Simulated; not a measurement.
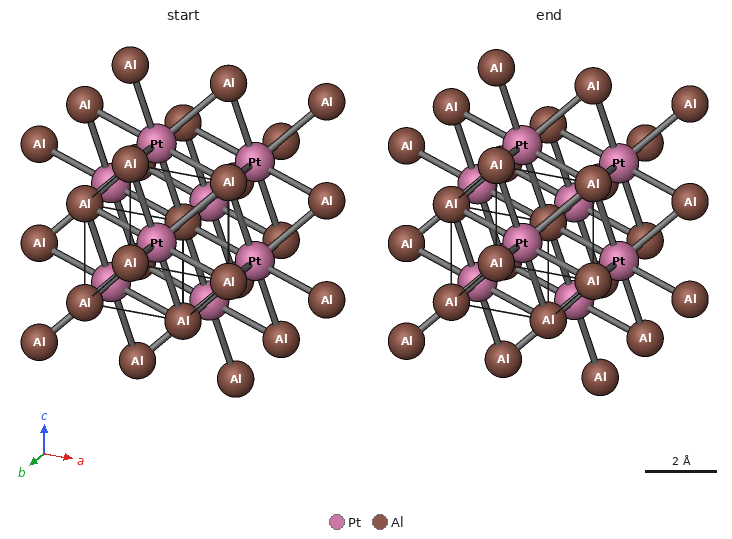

The structure of a crystal of AlPt (set up in Pm-3m) before (left) and after (right) a relaxation, at one scale.

The picture is a ball-and-stick view of the cell of the calculation, repeated 2 × 2 × 2 with one cell outlined, seen from a free direction.

The run lets cell and atoms move.

The calculation used an electronic-structure code, Kohn-Sham DFT of a periodic cell, PBEsol0, built-in PAW.

The input:
```yaml
crystal:
  lattice:
    - [3.091546, 0.0, 0.0]
    - [0.0, 3.091546, 0.0]
    - [0.0, 0.0, 3.091546]
  atoms:
    - { symbol: Pt, position: [0.5, 0.5, 0.5] }
    - { symbol: Al, position: [0.0, 0.0, 0.0] }
hamiltonian:
  xc: { exchange: pbesol, correlation: pbesol, exx: { coeff: 0.25 } }
  pseudopotentials: { kind: paw }
kpoints:
  mp_grid: { grid: [5, 5, 5] }
scf:
  occupations: { method: fermi_dirac, width: 0.05 }
output:
  forces: true
  stress: true
  eigenvalues: true
relax:
  f_tol: 0.01
  max_steps: 40
  cell: { stress_tol: 0.05 }
```

Question: Describe what moved and what it gained.

Answer: No atom moves by more than 0.005 Å relative to the cell. The volume changes by −4.0 %, with a = b = c 3.092 → 3.049 Å (−1.4 %). Some distances before and after: Al–Pt 2.677 → 2.641 Å. The space group stays Pm-3m (No. 221). The energy falls by 15.2 meV per atom in 3 accepted moves (4 points after the start). All forces vanish by symmetry, so only the cell relaxes. Pressure: −7.89 GPa at the start and 0.00 GPa at the end. The SCF was repeated once at an unchanged geometry on a basis and grid sized afresh for the cell, which shifted the energy by 0.2 meV per atom at most.

Limits of the set-up: the k-point mesh may be coarse for a cell with partly filled bands.

Cost: the PBEsol0 cell relaxation behind this (2 atoms in its input) took 32 s of wall time on one NVIDIA H100 GPU, with 2 threads of AMD EPYC 7R13 (Zen 3). The host was shared with other jobs. The program was a development build.
